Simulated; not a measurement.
Geometry relaxation, with input and output: ZnSe

- system: ZnSe (P4/nmm, 4 atoms in the cell)
- method: DFT PBEsol, scalar-relativistic, plane waves, PAW, no spin polarisation

The structure derives from a Materials Project entry.

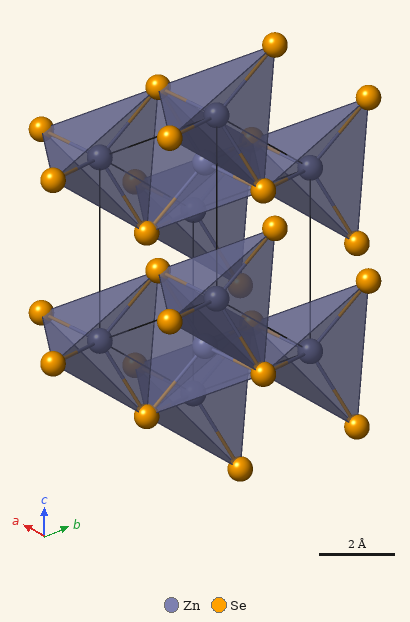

**Figure 1.** The input geometry (polyhedral view of the cell of the calculation, seen at an oblique angle; polyhedra are completed across the faces of the cell).

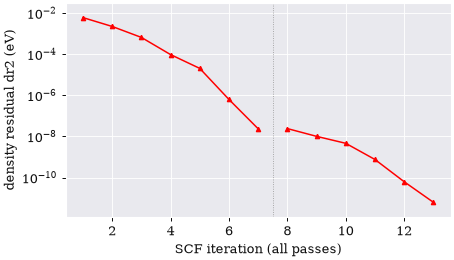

**Figure 2.** Convergence of the self-consistent field: density residual dr2 against the SCF iteration. The dotted lines part the SCF passes of the relaxation: geometry steps, rejected trials and re-solves on a re-selected basis. The passes take 7 and 6 iterations.

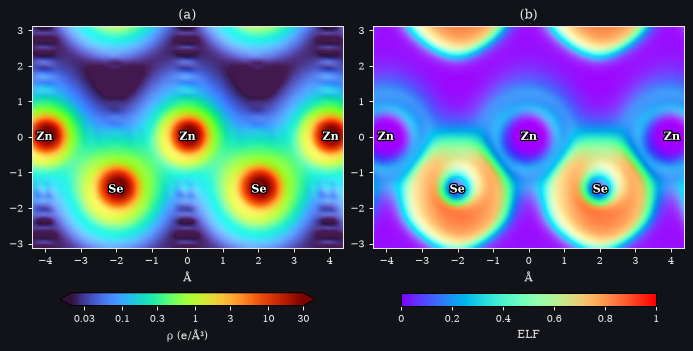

**Figure 3.** (a) valence charge density (pseudo); (b) electron localisation function on the (010) plane of the conventional cell. Atoms in the plane: Zn and Se. Zn–Se (2.50 Å): ρ at the midpoint is about 0.42 e/Å³; the ELF is about 0.55 at the midpoint. Away from the nuclei the density in this plane falls to 0.01 e/Å³ at its lowest. The plotted fields are those of the smooth pseudo-waves, so they aren't physical inside the PAW spheres.

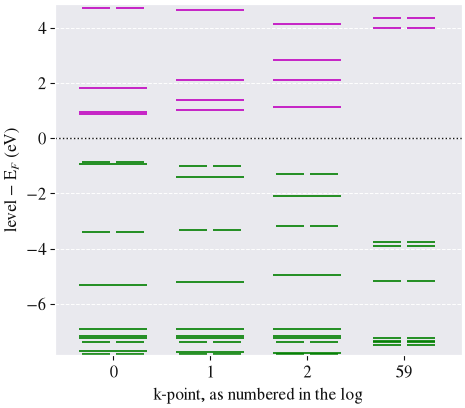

**Figure 4.** Kohn–Sham levels near the Fermi level (dotted) at the few k-points that the log prints; levels within 0.02 eV of each other stand side by side. Among these points the highest filled and lowest empty levels are 1.72 eV apart, which is the gap on the mesh.

These pictures come from the run below.

Input file:
```yaml
crystal:
  lattice:
    - [4.0259492909, 0.0, 0.0]
    - [0.0, 4.0259492909, 0.0]
    - [0.0, 0.0, 5.5294047555]
  atoms:
    - { symbol: Zn, position: [0.0, 0.0, 0.0] }
    - { symbol: Zn, position: [0.5, 0.5, 0.0] }
    - { symbol: Se, position: [0.0, 0.5, 0.2681449472] }
    - { symbol: Se, position: [0.5, 0.0, 0.7318550528] }
basis:
  ecutwfc: 520.0
kpoints:
  mp_grid: { grid: [8, 8, 6] }
hamiltonian:
  xc: pbesol
scf:
  occupations: { method: gaussian, width: 0.02 }
output:
  forces: true
  stress: true
  eigenvalues: true
  write_density: true
  write_potential: true
  elf: true
  volumetric_format: npy
relax:
  adjacent_minimum: "off"
  f_tol: 0.005
  max_steps: 80
  cell: { stress_tol: 0.05 }
```

Run as:
```bash
dft run input.yaml --threads 2 --pin off --max-ram 4096MiB --backend cpu --events-out ev --progress --plain --runs-dir out
```

Log:
```
Engine: dft, x86_64-unknown-linux-gnu
Pseudopotentials: kind: paw
Pseudopotential: Zn, paw, valence charge 12, recommended cutoff 420 eV (normal), Zn.paw
Pseudopotential: Se, paw, valence charge 16, recommended cutoff 420 eV (normal), Se.paw
Functional definition: PBEsol
  exchange = pbesol_x
  correlation = pbesol_c
Crystal: 4 atoms, lattice volume = 89.622 Å³
Basis set: ecut = 520 eV, 2437 PW (Γ), exchange–correlation on 60×60×90 points (8 copies of the dense FFT grid, shifted against one another)
Bands: 34, of which v1, the nominal top of the filled ones, is band 28 counted from 1 (27 counted from 0)
Symmetry: 16 space group operations
Space group: P4/nmm (ITA 129), of the structure as read, at distance tolerance 4.5e-5 Å
k-points: 60 of 384
Non-local potential: Zn, projectors of the file, l = 0: 2, l = 1: 2, l = 2: 3, l = 3: 1
Non-local potential: Se, projectors of the file, l = 0: 2, l = 1: 2, l = 2: 3, l = 3: 1
PAW form: soft (Blöchl's): semilocal exchange-correlation on the pseudo side does not see the compensation charge
PAW frozen core: Zn, regenerated for the run's functional, and the local potential with it (the file was generated under x = pbe(κ = 0.804, μ = 0.2195149727645171), c = pbe(β = 0.06672455060314922))
PAW frozen core: Se, regenerated for the run's functional, and the local potential with it (the file was generated under x = pbe(κ = 0.804, μ = 0.2195149727645171), c = pbe(β = 0.06672455060314922))
PAW one-centre angular grid: Zn, 590 points (default); XC on 64 Gauss nodes
PAW one-centre angular grid: Se, 590 points (default); XC on 64 Gauss nodes
Initial density: superposition of atomic densities (neutral atoms: chi_scale 0, normalization atom), corrected by the library's trained network
Initial wavefunctions: pseudopotential atomic-orbital guess
Functional: x = pbesol(κ = 0.804, μ = 0.12345679012345678), c = pbesol(β = 0.046)
SCF iter   1: F=—  HF=-17412.263999 eV  |F-HF|=—  |Δ(HF+E_count)|=         —  Δρ=2.60e-3  dr2=6.04e-3  ethr=1.77e-3  ⟨swp⟩=6.4  Hψ=9004  notcnv=0
preconditioner: auto → Resta (q_TF=auto, 2.523 Å⁻¹)  ε∞=5.6  [insulator: Δε(μ)=1.699 eV  Ē_g=11.013 eV  σ=0.020 eV  W_gap=1.00  n_scr=28 (ndim 8)  ℏωp=23.5 eV  f_vac=0.130  D(μ)=0.00/eV (n_scr^D=0)  ε∞_Penn≈5.6]
SCF iter   2: F=—  HF=-17412.261656 eV  |F-HF|=—  |Δ(HF+E_count)|=   2.34e-3  Δρ=1.34e-3  dr2=2.24e-3  ethr=1.08e-5  ⟨swp⟩=2.5  Hψ=4290  notcnv=0  defer=110
SCF iter   3: F=—  HF=-17412.261420 eV  |F-HF|=—  |Δ(HF+E_count)|=   2.36e-4  Δρ=7.82e-4  dr2=6.56e-4  ethr=4.01e-6  ⟨swp⟩=2.0  Hψ=3139  notcnv=0  defer=110
SCF iter   4: F=—  HF=-17412.261445 eV  |F-HF|=—  |Δ(HF+E_count)|=   2.54e-5  Δρ=2.83e-4  dr2=9.58e-5  ethr=1.17e-6  ⟨swp⟩=2.0  Hψ=2890  notcnv=0  defer=110
SCF iter   5: F=—  HF=-17412.261491 eV  |F-HF|=—  |Δ(HF+E_count)|=   4.51e-5  Δρ=1.07e-4  dr2=2.04e-5  ethr=1.71e-7  ⟨swp⟩=2.6  Hψ=2746  notcnv=0  defer=110
SCF iter   6: F=—  HF=-17412.261507 eV  |F-HF|=—  |Δ(HF+E_count)|=   1.69e-5  Δρ=2.67e-5  dr2=6.29e-7  ethr=3.65e-8  ⟨swp⟩=2.0  Hψ=2701  notcnv=0  defer=110
SCF iter   7: F=-17412.261509 eV  HF=-17412.261509 eV  |F-HF|=2.97e-8  |Δ(HF+E_count)|=   1.30e-6  Δρ=5.22e-6  dr2=2.36e-8  ethr=1.79e-10  ⟨swp⟩=9.8  Hψ=15227  notcnv=0
SCF 1 converged in 7 iterations: F = -17412.261509 eV  dr2 = 2.36e-8
  greatest PAW one-centre occupation: 1.000 electrons in one spin orbital (limit 2), on the Se atom at site 3 (counted from 0), in its partial waves of l = 2
relax step   1: F+E_penalty+E_count = -17412.26150879 eV  Δ(F+E_penalty+E_count) = +0.000e0 eV  max|allowed force component| = 1.839e-3 eV/Å  Δτ_max = 0.0000 Å  P = +0.003 GPa  Ω = 89.622 Å³  (7 SCF iters, dr2 threshold 1.00e-7 eV, accepted)
Initial density: handed on by an earlier stage of this run
Initial wavefunctions: pseudopotential atomic-orbital guess (no wavefunctions were taken with the density)
iter 1 solved again at ethr=2.92e-7 eV; its pass at ethr=3.10e-3 eV (dr2=1.63e-4 eV) is discarded
SCF iter   1: F=—  HF=-17412.261506 eV  |F-HF|=—  |Δ(HF+E_count)|=         —  Δρ=5.31e-6  dr2=2.41e-8  ethr=2.92e-7  ⟨swp⟩=2.7  Hψ=13304  notcnv=0
eigensolver tolerance schedule: the retry pair's looser diagonalisation over-reported the residual by 6789.36 of it (diagonalisation noise at 1.77 of the residual, at the tolerance the schedule requests for it); recorded, not acted on — ethr = c·dr2/N_el stays at c = 1.0e-1
preconditioner: auto → Resta (q_TF=auto, 2.523 Å⁻¹)  ε∞=5.5  [insulator: Δε(μ)=1.716 eV  Ē_g=11.038 eV  σ=0.020 eV  W_gap=1.00  n_scr=28 (ndim 8)  ℏωp=23.5 eV  f_vac=0.120  D(μ)=0.00/eV (n_scr^D=0)  ε∞_Penn≈5.5]
SCF iter   2: F=—  HF=-17412.261509 eV  |F-HF|=—  |Δ(HF+E_count)|=   2.79e-6  Δρ=3.10e-6  dr2=1.01e-8  ethr=4.30e-11  ⟨swp⟩=3.0  Hψ=4909  notcnv=0
SCF iter   3: F=—  HF=-17412.261509 eV  |F-HF|=—  |Δ(HF+E_count)|=   1.32e-8  Δρ=1.99e-6  dr2=4.63e-9  ethr=1.81e-11  ⟨swp⟩=2.0  Hψ=2940  notcnv=0
SCF iter   4: F=—  HF=-17412.261509 eV  |F-HF|=—  |Δ(HF+E_count)|=   1.01e-8  Δρ=8.32e-7  dr2=7.57e-10  ethr=8.27e-12  ⟨swp⟩=2.0  Hψ=3085  notcnv=0
SCF iter   5: F=—  HF=-17412.261509 eV  |F-HF|=—  |Δ(HF+E_count)|=  4.29e-10  Δρ=2.65e-7  dr2=6.28e-11  ethr=1.35e-12  ⟨swp⟩=2.0  Hψ=3702  notcnv=0
SCF iter   6: F=-17412.261509 eV  HF=-17412.261509 eV  |F-HF|=3.64e-12  |Δ(HF+E_count)|=  4.37e-11  Δρ=9.58e-8  dr2=6.29e-12  ethr=1.00e-12  ⟨swp⟩=6.0  Hψ=9617  notcnv=0
SCF 2 converged in 6 iterations: F = -17412.261509 eV  dr2 = 6.29e-12
relax step   2: F+E_penalty+E_count = -17412.26150880 eV  Δ(F+E_penalty+E_count) = -1.207e-8 eV  max|allowed force component| = 1.886e-3 eV/Å  Δτ_max = 0.0000 Å  P = +0.003 GPa  Ω = 89.622 Å³  stress off target by 3.86e-3 GPa  SCF on the basis re-selected at this cell (its energy is not comparable with the rows above)  (6 SCF iters)
basis re-selected at this cell: Δ(F+E_penalty+E_count) = -1.207e-8 eV, ΔP = -0.000 GPa vs the last step (what re-selecting the basis moved, of the pressure what is left beyond the Pulay correction that the steps carried, after the strain that the cell walked since its last selection, with what the two solves' SCF thresholds leave and, on support functions, any second-order correction that the steps lacked; it is no measure of the basis error at this ecutwfc). This SCF's stress stands 3.86e-3 GPa from its target on what of the cell is left free (relax.cell.stress_tol is 5.00e-2 GPa) and its largest allowed force component is 1.89e-3 eV/Å (relax.f_tol is 5.00e-3 eV/Å): within both
SCF converged after 6 iterations
Free energy (F): -17412.261509 eV
Harris-Foulkes:  -17412.261509 eV  (|F-HF|=3.64e-12)
Internal energy: -17412.261509 eV  (E = F + TS)
E sigma→0 (E₀):  -17412.261509 eV
Fermi energy:    7.729103 eV
--- Per-component energies (eV) ---
  E_band       = -768.275397
  E_kinetic    = 499.598822
  E_local      = -9093.342110  (includes V_loc(G=0)·N_el)
  E_nonlocal   = 47.281245
  E_hartree    = 4219.336053
  E_xc         = -478.018718
  E_vxc        = -301.179313  (∫ρ·V_xc dr)
  E_paw        = -7318.858937  (= ΣΔE_a)
  E_vpaw       = -359.305648  (= ΣTr[D̂ρ^β])
  E_aug_tail   = -0.000381  (compensation charges beyond the density's cutoff)
  E_ewald      = -5291.869095
  E_core_change = 3.611611  (= ΣΔE_core)
  E_smearing   = -0.000000  (= −TS)
  E_closure    = -0.000000  (closes the sum)
  Σ components = -17412.261509   (vs F -17412.261509, Δ=0.00e0)
--- Forces (eV/Å), atoms counted from 1 ---
  atom   1  Zn     0.00000000     0.00000000    -0.00000000
  atom   2  Zn     0.00000000     0.00000000     0.00000000
  atom   3  Se     0.00000000     0.00000000     0.00188639
  atom   4  Se     0.00000000     0.00000000    -0.00188639
  max |Σ_I F_I| component: 0.00e0 eV/Å
--- Stress (GPa, compression-positive) ---
        0.001985       0.000000       0.000000
        0.000000       0.001985       0.000000
        0.000000       0.000000       0.003856
  P = ⅓ Tr σ = 0.0026 GPa (0.026 kbar)
--- Band table (eV; the first three rows and the last of 60) ---
  k-point 0: bands = ["-40.0839", "-40.0839", "-40.0834", "-40.0834", "-40.0816", "-40.0814", "-40.0813", "-40.0812", "-40.0773", "-40.0770", "-6.5899", "-5.3741", "-0.2218", "-0.1753", "-0.0744", "-0.0744", "0.0185", "0.3646", "0.3646", "0.4959", "0.5715", "0.8093", "2.3953", "4.3279", "4.3279", "6.7972", "6.8711", "6.8711", "8.5869", "8.6794", "9.5361", "12.4234", "12.4234", "12.6526"]
  k-point 1: bands = ["-40.0838", "-40.0838", "-40.0835", "-40.0835", "-40.0816", "-40.0814", "-40.0813", "-40.0812", "-40.0773", "-40.0770", "-6.5346", "-5.4524", "-0.2137", "-0.1753", "-0.0787", "-0.0787", "-0.0061", "0.3653", "0.3653", "0.4972", "0.5715", "0.8093", "2.5184", "4.3989", "4.3989", "6.3157", "6.7255", "6.7255", "8.7327", "9.1004", "9.8228", "12.3572", "12.6319", "12.6319"]
  k-point 2: bands = ["-40.0838", "-40.0838", "-40.0835", "-40.0835", "-40.0815", "-40.0814", "-40.0813", "-40.0812", "-40.0772", "-40.0771", "-6.3928", "-5.6395", "-0.1911", "-0.1752", "-0.0870", "-0.0870", "-0.0575", "0.3666", "0.3666", "0.4998", "0.5715", "0.8093", "2.7914", "4.5653", "4.5653", "5.6305", "6.4212", "6.4212", "8.8533", "9.8197", "10.5633", "11.8498", "13.0971", "13.0971"]
  k-point 59: bands = ["-40.0838", "-40.0838", "-40.0837", "-40.0837", "-40.0813", "-40.0813", "-40.0808", "-40.0808", "-40.0772", "-40.0772", "-5.4242", "-5.4242", "-0.2553", "-0.2553", "0.2338", "0.2338", "0.3658", "0.3658", "0.3977", "0.3977", "0.4838", "0.4838", "2.5740", "2.5740", "3.8082", "3.8082", "3.9717", "3.9717", "11.6985", "11.6985", "12.0668", "12.0668", "15.0469", "15.0469"]
--- Relaxed structure (1 steps of the walk, 1 accepted, 1 SCFs on fresh bases) ---
  F+E_penalty+E_count = -17412.26150880 eV   max|allowed force component| = 1.886e-3 eV/Å   (the final SCF, on the basis selected at the relaxed cell)
  cell:  # Å, volume = 89.6221 Å³
    - [4.0259492909, 0.0, 0.0]
    - [0.0, 4.0259492909, 0.0]
    - [0.0, 0.0, 5.5294047555]
  atoms:
    - { symbol: Zn, position: [0.0, 0.0, 0.0] }
    - { symbol: Zn, position: [0.5, 0.5, 0.0] }
    - { symbol: Se, position: [0.0, 0.5, 0.2681449472] }
    - { symbol: Se, position: [0.5, 0.0, 0.7318550527999999] }
```

Trajectory as extended XYZ (Å, eV, eV/Å), 2 frames, from step=1 to step=2:
```
4
Lattice="4.0259 0.0000 0.0000 0.0000 4.0259 0.0000 0.0000 0.0000 5.5294" Properties=species:S:1:pos:R:3:forces:R:3 step=1 energy=-17412.26151 pressure_GPa=0.00
Zn    0.0000    0.0000    0.0000    0.0000   0.0000   0.0000
Zn    2.0130    2.0130    0.0000    0.0000   0.0000   0.0000
Se    0.0000    2.0130    1.4827    0.0000   0.0000   0.0018
Se    2.0130    0.0000    4.0467    0.0000   0.0000  -0.0018
4
Lattice="4.0259 0.0000 0.0000 0.0000 4.0259 0.0000 0.0000 0.0000 5.5294" Properties=species:S:1:pos:R:3:forces:R:3 step=2 energy=-17412.26151 pressure_GPa=0.00
Zn    0.0000    0.0000    0.0000    0.0000   0.0000   0.0000
Zn    2.0130    2.0130    0.0000    0.0000   0.0000   0.0000
Se    0.0000    2.0130    1.4827    0.0000   0.0000   0.0019
Se    2.0130    0.0000    4.0467    0.0000   0.0000  -0.0019
```

Key numbers:

- outcome: converged
- space group (tolerance 0.01 Å): P4/nmm (129)
- electrons treated: 56
- free energy: −17412.2615 eV
- Fermi energy: 7.729 eV
- gap on the k-point mesh: 1.72 eV
- pressure: 0.00 GPa
- final volume: 89.62 Å³
- largest force (length of the vector) at the end: 0.002 eV/Å
- final cell: a = 4.026 Å, b = 4.026 Å, c = 5.529 Å, α = 90.00°, β = 90.00°, γ = 90.00°
- hardware: 2 threads of Intel Xeon (Granite Rapids), 32 GiB of memory available, shared host
- wall time: 8.4 s (CPU time 16 s)
- peak memory: 0.57 GiB
